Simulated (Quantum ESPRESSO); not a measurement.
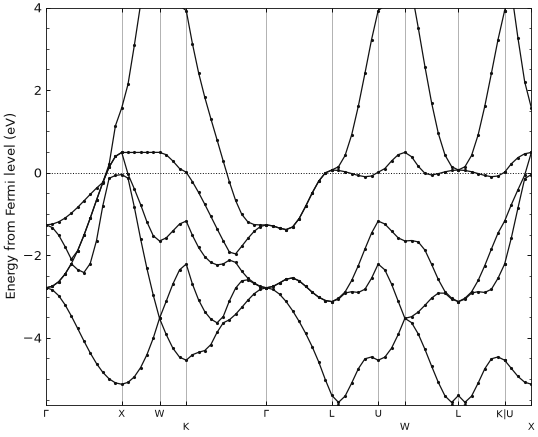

Band structure. Energies are counted from the Fermi level.

Question: Which Bravais lattice do the labels of the path belong to?

Answer: A face-centred cubic lattice: the path Γ–X–W–K–Γ–L–U–W–L–K|U–X runs through the special points of its Brillouin zone.

System: rocksalt RhH, space group Fm-3m (No. 225), 2 atoms in the primitive cell.

```cif
data_structure
_symmetry_space_group_name_H-M 'P 1'
_symmetry_Int_Tables_number 1
_cell_length_a 2.8461
_cell_length_b 2.8461
_cell_length_c 2.8461
_cell_angle_alpha 60.000
_cell_angle_beta 60.000
_cell_angle_gamma 60.000
_cell_volume 16.30
loop_
_atom_site_label
_atom_site_type_symbol
_atom_site_fract_x
_atom_site_fract_y
_atom_site_fract_z
_atom_site_occupancy
Rh1 Rh 0.00000 0.00000 0.00000 1
H1 H 0.50000 0.50000 0.50000 1
```

Quantum ESPRESSO; PBE, PseudoDojo 0.4.1 SR PBE standard, no spin polarisation, no spin-orbit coupling, 8×8×8 k mesh, 1197 eV cutoff, Fermi-Dirac smearing of 0.05 eV.

Question: Is there a gap at the Fermi level?

Answer: A metal: 3 bands cross the Fermi level along this path.

The k mesh is coarse. The cell comes from a database of computed structures, and whether it is the stable form of this composition wasn't checked. Bands are joined in order of energy, so crossings between the computed points show as kinks or gaps.

The Quantum ESPRESSO run behind this (2 atoms in its input) took 2.6 min (wall time) on one thread of Arm Neoverse V2. The host was shared with other jobs. Quantum ESPRESSO was version 7.5.
